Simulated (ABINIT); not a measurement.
**Optical-spectrum calculation, with input and output: TiSi (part 2 of 2)**

The same run, continued: TiSi (2 atoms in the cell); Kohn-Sham DFT of a periodic cell, PBEsol, PseudoDojo NC SR PBEsol v0.4 stringent, no spin polarisation (ABINIT 10.8.3); cutoff 1034.03 eV, 8×12×12 k-mesh, fermi-dirac of 0.05 eV. The structure derives from a Materials Project entry.

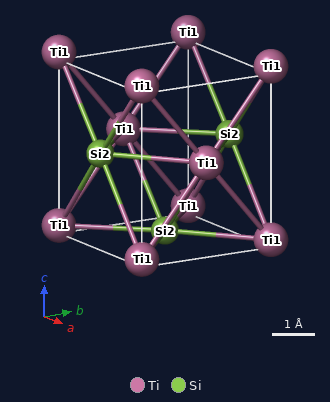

Fig. 1: The input geometry (ball-and-stick view of the cell 2 times as large as that of the calculation, set on its symmetry axes, seen at an oblique angle; atoms are numbered from 1 in the order of the input). An atom can appear more than once, as a periodic image.

### What the program printed, continued
```
 cartesian coordinates (angstrom) at end:
    1      0.00000000000000     0.00000000000000     0.19185154023200
    2      1.89947450000000     0.00000000000000     2.38194410276800

 cartesian forces (hartree/bohr) at end:
    1     -0.00000000000000    -0.00000000000000     0.00068867501457
    2     -0.00000000000000     0.00000000000000    -0.00068867501457
 frms,max,avg= 3.9760671E-04 6.8867501E-04   0.000E+00  0.000E+00 -6.026E-09 h/b

 cartesian forces (eV/Angstrom) at end:
    1     -0.00000000000000    -0.00000000000000     0.03541309309263
    2     -0.00000000000000     0.00000000000000    -0.03541309309263
 frms,max,avg= 2.0445759E-02 3.5413093E-02   0.000E+00  0.000E+00 -3.099E-07 e/A
 length scales=  1.889726125908  1.889726125908  1.889726125908 bohr
              =  1.000000000000  1.000000000000  1.000000000000 angstroms
 Fermi (or HOMO) energy (hartree) =   0.37066   Average Vxc (hartree)=  -0.43287
 Eigenvalues (hartree) for nkpt= 215  k points:
 kpt#   1, nband= 12, wtk=  0.00087, kpt=  0.0000  0.0000  0.0000 (reduced coord)
  -1.70361   -0.84043   -0.82605   -0.82191   -0.05717    0.28355    0.31269    0.33197
   0.43138    0.45753    0.47434    0.55993
      occupation numbers for kpt#   1
   2.00000    2.00000    2.00000    2.00000    2.00000    2.00000    2.00000    2.00000
   0.00000    0.00000    0.00000    0.00000
 prteigrs : prtvol=0 or 1, do not print more k-points.

--- !EnergyTerms
iteration_state     : {dtset: 1, }
comment             : Components of total free energy in Hartree
kinetic             :  2.51861792284201E+01
hartree             :  1.49692757559554E+01
xc                  : -1.02654222545196E+01
Ewald energy        : -4.49942790689874E+01
psp_core            :  1.82723891071865E+00
local_psp           : -5.13103402576550E+01
non_local_psp       :  1.01015270866252E+00
internal            : -6.35771949774052E+01
'-kT*entropy'       : -3.44736411802495E-04
total_energy        : -6.35775397138170E+01
total_energy_eV     : -1.73003298972187E+03
band_energy         : -6.59514725512309E+00
...

 Cartesian components of stress tensor (hartree/bohr^3)
  sigma(1 1)=  1.38546748E-04  sigma(3 2)=  0.00000000E+00
  sigma(2 2)=  1.37109096E-04  sigma(3 1)=  0.00000000E+00
  sigma(3 3)=  1.95322851E-04  sigma(2 1)=  0.00000000E+00

-Cartesian components of stress tensor (GPa)         [Pressure= -4.6189E+00 GPa]
- sigma(1 1)=  4.07618605E+00  sigma(3 2)=  0.00000000E+00
- sigma(2 2)=  4.03388888E+00  sigma(3 1)=  0.00000000E+00
- sigma(3 3)=  5.74659667E+00  sigma(2 1)=  0.00000000E+00

================================================================================
== DATASET  2 ==================================================================

--- !DatasetInfo
iteration_state: {dtset: 2, }
dimensions: {natom: 2, nkpt: 215, mband: 24, nsppol: 1, nspinor: 1, nspden: 1, mpw: 2256, }
cutoff_energies: {ecut:  38.0, pawecutdg:  -1.0, }
electrons: {nelect:   1.60000000E+01, charge:   0.00000000E+00, occopt:   3.00000000E+00, tsmear:   1.83746611E-03, }
meta: {optdriver: 0, ionmov: 0, optcell: 0, iscf: -3, paral_kgb: 0, }
...

 mkfilename : getden/=0, take file _DEN from output of DATASET   1.

 Real(R)+Recip(G) space primitive vectors, cartesian coordinates (Bohr,Bohr^-1):
 R(1)=  7.1789732  0.0000000  0.0000000  G(1)=  0.1392957  0.0000000  0.0000000
 R(2)=  0.0000000  3.4141625  4.0430331  G(2)=  0.0000000  0.1464488  0.1236695
 R(3)=  0.0000000 -3.4141625  4.0430331  G(3)=  0.0000000 -0.1464488  0.1236695
 Unit cell volume ucvol=  1.9819095E+02 bohr^3
 Angles (23,13,12)=  8.03592231E+01  9.00000000E+01  9.00000000E+01 degrees

 getcut: wavevector=  0.0000  0.0000  0.0000  ngfft=  40  30  30
         ecut(hartree)=     38.000   => boxcut(ratio)=   2.00789
--------------------------------------------------------------------------------

================================================================================

--- !BeginCycle
iteration_state: {dtset: 2, }
solver: {iscf: -3, nstep: 120, nline: 4, wfoptalg: 0, }
tolerances: {tolwfr: 1.00E-12, }
...

     iter   Etot(hartree)      deltaE(h)  residm     vres2
 Non-SCF case, kpt    1 (  0.00000  0.00000  0.00000), residuals and eigenvalues=
  2.29E-13  3.77E-13  6.38E-13  6.96E-13  2.36E-13  4.07E-13  2.69E-13  8.78E-13
  9.17E-13  6.22E-13  8.04E-13  4.25E-13  2.87E-13  8.32E-13  4.33E-13  7.79E-13
  8.82E-13  4.45E-13  6.33E-13  3.92E-13  7.98E-13  5.34E-13  3.57E-12  5.20E-09
 -1.7036E+00 -8.4043E-01 -8.2605E-01 -8.2191E-01 -5.7169E-02  2.8355E-01
  3.1269E-01  3.3197E-01  4.3138E-01  4.5753E-01  4.7434E-01  5.5993E-01
  5.9062E-01  6.0629E-01  6.8512E-01  8.2687E-01  9.8080E-01  9.9527E-01
  1.0241E+00  1.0506E+00  1.0642E+00  1.0705E+00  1.1288E+00  1.1571E+00
 prteigrs : prtvol=0 or 1, do not print more k-points.

--- !ResultsGS
iteration_state: {dtset: 2, }
comment   : Summary of ground state results
lattice_vectors:
- [  7.1789732,   0.0000000,   0.0000000, ]
- [  0.0000000,   3.4141625,   4.0430331, ]
- [  0.0000000,  -3.4141625,   4.0430331, ]
lattice_lengths: [   7.17897,    5.29175,    5.29175, ]
lattice_angles: [ 80.359,  90.000,  90.000, ] # degrees, (23, 13, 12)
lattice_volume:   1.9819095E+02
convergence: {deltae:  0.000E+00, res2:  0.000E+00, residm:  9.995E-13, diffor:  0.000E+00, }
etotal    :  -6.35775397E+01
entropy   :   0.00000000E+00
fermie    :   3.70661953E-01
cartesian_stress_tensor: null
pressure_GPa: null
xred      :
- [  0.0000E+00,   4.4836E-02,   4.4836E-02, Ti]
- [  5.0000E-01,   5.5666E-01,   5.5666E-01, Si]
cartesian_forces: null
force_length_stats: {min: null, max: null, mean: null, }
...

 Integrated electronic density in atomic spheres:
 ------------------------------------------------
 Atom  Sphere_radius  Integrated_density
    1        2.00000          9.58498722
    2        2.00000          1.73728210
================================================================================

 ----iterations are completed or convergence reached----

 Mean square residual over all n,k,spin=   48.277E-14; max=  99.946E-14
 reduced coordinates (array xred) for    2 atoms
       0.000000000000      0.044836000000      0.044836000000
       0.500000000000      0.556664000000      0.556664000000

 cartesian coordinates (angstrom) at end:
    1      0.00000000000000     0.00000000000000     0.19185154023200
    2      1.89947450000000     0.00000000000000     2.38194410276800
 length scales=  1.889726125908  1.889726125908  1.889726125908 bohr
              =  1.000000000000  1.000000000000  1.000000000000 angstroms
 Eigenvalues (hartree) for nkpt= 215  k points:
 kpt#   1, nband= 24, wtk=  0.00087, kpt=  0.0000  0.0000  0.0000 (reduced coord)
  -1.70361   -0.84043   -0.82605   -0.82191   -0.05717    0.28355    0.31269    0.33197
   0.43138    0.45753    0.47434    0.55993    0.59062    0.60629    0.68512    0.82687
   0.98080    0.99527    1.02414    1.05062    1.06424    1.07054    1.12879    1.15705
      occupation numbers for kpt#   1
   2.00000    2.00000    2.00000    2.00000    2.00000    2.00000    2.00000    2.00000
   0.00000    0.00000    0.00000    0.00000    0.00000    0.00000    0.00000    0.00000
   0.00000    0.00000    0.00000    0.00000    0.00000    0.00000    0.00000    0.00000
 prteigrs : prtvol=0 or 1, do not print more k-points.

--- !EnergyTerms
iteration_state     : {dtset: 2, }
comment             : Components of total free energy in Hartree
kinetic             :  2.51861787124834E+01
hartree             :  1.49692757559554E+01
xc                  : -1.02654222545196E+01
Ewald energy        : -4.49942790689874E+01
psp_core            :  1.82723891071865E+00
local_psp           : -5.13103402576550E+01
non_local_psp       :  1.01015283538509E+00
internal            : -6.35771953666194E+01
'-kT*entropy'       : -3.44736412236599E-04
total_energy        : -6.35775401030316E+01
...

--- !EnergyTermsDC
iteration_state     : {dtset: 2, }
comment             : '"Double-counting" decomposition of free energy'
band_energy         : -6.59514720741323E+00
Ewald energy        : -4.49942790689874E+01
psp_core            :  1.82723891071865E+00
xc_dc               : -1.38150076117245E+01
internal            : -6.35771949774065E+01
'-kT*entropy'       : -3.44736412236599E-04
total_energy_dc     : -6.35775397138187E+01
...

================================================================================
== DATASET  3 ==================================================================

--- !DatasetInfo
iteration_state: {dtset: 3, }
dimensions: {natom: 2, nkpt: 215, mband: 20, nsppol: 1, nspinor: 1, nspden: 1, mpw: 2256, }
cutoff_energies: {ecut:  38.0, pawecutdg:  -1.0, }
electrons: {nelect:   1.60000000E+01, charge:   0.00000000E+00, occopt:   3.00000000E+00, tsmear:   1.83746611E-03, }
meta: {optdriver: 8, wfk_task: 7, }
...

 mkfilename : getwfk/=0, take file _WFK from output of DATASET   2.

--------------------------------------------------------------------------------

 Computation of velocity matrix elements (DDK)

 Parameters extracted from the Abinit header:
    ecut:     38.0
    nkpt:    1152
    mband:   24
    nsppol:  1
    nspinor: 1
    useylm:  0
    inclvkb: 2
    bmin: 1, bmax: 24
    Computing diagonal and off-diagonal matrix elements
    Between band index bmin: 1, bmax: 24

== END DATASET(S) ==============================================================
================================================================================

 -outvars: echo values of variables after computation  --------
            acell      1.8897261259E+00  1.8897261259E+00  1.8897261259E+00 Bohr
           etotal1    -6.3577539714E+01
           etotal2    -6.3577539714E+01
           etotal3     0.0000000000E+00
            fcart1    -0.0000000000E+00 -4.1726458978E-20  6.8867501457E-04
                      -0.0000000000E+00  4.1726458978E-20 -6.8867501457E-04
            fcart3     0.0000000000E+00  0.0000000000E+00  0.0000000000E+00
                       0.0000000000E+00  0.0000000000E+00  0.0000000000E+00
            rprim      3.7989490000E+00  0.0000000000E+00  0.0000000000E+00
                       0.0000000000E+00  1.8066970000E+00  2.1394810000E+00
                       0.0000000000E+00 -1.8066970000E+00  2.1394810000E+00
           strten1     1.3854674786E-04  1.3710909619E-04  1.9532285063E-04
                       0.0000000000E+00  0.0000000000E+00  0.0000000000E+00
           strten3     0.0000000000E+00  0.0000000000E+00  0.0000000000E+00
                       0.0000000000E+00  0.0000000000E+00  0.0000000000E+00
           xangst      0.0000000000E+00  4.3249019713E-18  1.9185154023E-01
                       1.8994745000E+00  5.7164859302E-17  2.3819441028E+00
             xred      0.0000000000E+00  4.4836000000E-02  4.4836000000E-02
                       5.0000000000E-01  5.5666400000E-01  5.5666400000E-01
 Calculation completed.
```

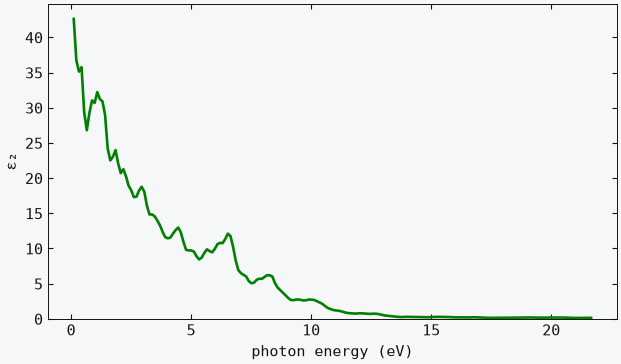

Fig. 2: Imaginary part of the dielectric function (first component that the program prints). The highest peak, 42.6, lies at 0.11 eV.

This output came from the following input.

### Input
```
# Datasets
ndtset 3

# Pseudopotentials
pp_dirpath "./"
pseudos "Ti.upf, Si.upf"

# Structure
acell 3*1.0 Angstrom
rprim
     3.7989490000     0.0000000000     0.0000000000
     0.0000000000     1.8066970000     2.1394810000
     0.0000000000    -1.8066970000     2.1394810000
ntypat 2
znucl 22 14
natom 2
typat 1 2
chkprim 0
chksymtnons 0
tolsym 1.0e-6
xred
            0.0   0.0448360000   0.0448360000
            1/2   0.5566640000   0.5566640000

# Plane-wave basis
ecut 1034.032677 eV

# k points
ngkpt 8 12 12
nshiftk 1
shiftk 0.0 0.0 0.0
istwfk *1

# Exchange and correlation
ixc -116133

# Bands and occupations
occopt 3
tsmear 0.05 eV

# SCF cycle
nstep 80

# Output
iomode 3
prteig 0
prtebands 0

# Dataset 1: ground state
nband1 12
tolvrs1 1.0e-12
prtden1 1
prtwf1 0
kptopt1 1

# Dataset 2: empty bands at fixed density
iscf2 -3
getden2 1
nband2 24
nbdbuf2 4
tolwfr2 1.0e-12
nstep2 120
prtden2 0
kptopt2 1

# Dataset 3: wave functions and velocity matrix elements in the full zone
optdriver3 8
wfk_task3 "wfk_optics_fullbz"
getwfk3 2
nband3 20
kptopt3 1
prtevk3 1
inclvkb3 2
```

### File optic.abi
```
&FILES
 ddkfile_1 = 'runo_DS3_1_EVK.nc',
 ddkfile_2 = 'runo_DS3_2_EVK.nc',
 ddkfile_3 = 'runo_DS3_3_EVK.nc',
 wfkfile = 'runo_DS3_WFK.nc'
/
&PARAMETERS
 broadening = 0.005512,
 domega = 0.002,
 maxomega = 0.8,
 scissor = 0.000000,
 tolerance = 0.002
/
&COMPUTATIONS
 num_lin_comp = 3,
 lin_comp = 11,22,33,
 num_nonlin_comp = 0
/
```

Launch command:
```bash
abinit run.abi > log 2>&1
optic optic.abi > optic.log 2>&1
```

### Results in brief

```tsv
quantity	value
outcome	converged
space group (tolerance 0.01 Å)	Amm2 (38)
electrons treated	16
free energy	−1730.0330 eV
Fermi energy	10.086 eV
gap on the k-point mesh	none (metallic)
pressure	−4.62 GPa
largest force (length of the vector)	0.035 eV/Å
hardware	1 thread of Intel Xeon (Granite Rapids), 64 GiB of memory available, shared host
wall time	4.6 min
peak memory	1.1 GiB
```

### Notes

Points of doubt noted for this run: no intraband term.
